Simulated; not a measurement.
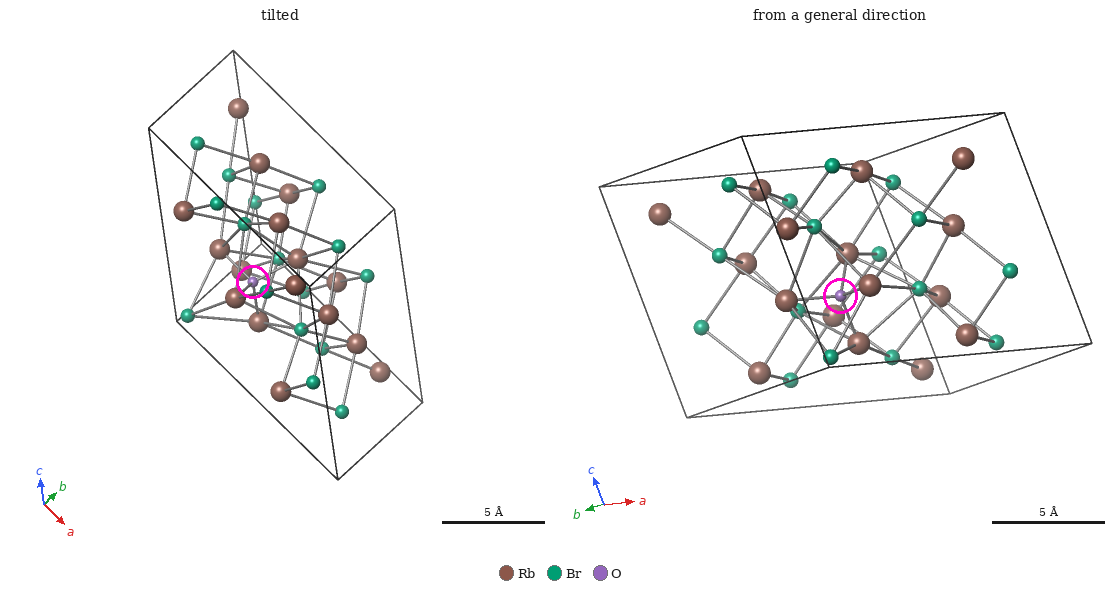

Ball-and-stick model, viewed slightly off an axis and from a general direction. The lines enclose the supercell; boundary atoms appear with their images. The host is RbBr, in a cell of 32 sites, and the cell carries a charge of -2. A ring marks the defect's site.

> What imperfection does the supercell contain?

An interstitial oxygen atom. It is bonded to four Rb in a tetrahedral arrangement at about 2.5 Å.

The atoms were relaxed in the host's cell with DFT PBE, scalar-relativistic, plane waves, PAW.

The PBE relaxation behind this (33 atoms in its input) needed 69 s of wall time on 4 threads of Arm Neoverse V2, with a peak memory of 2.5 GiB. The machine was shared, and the program was a development build.
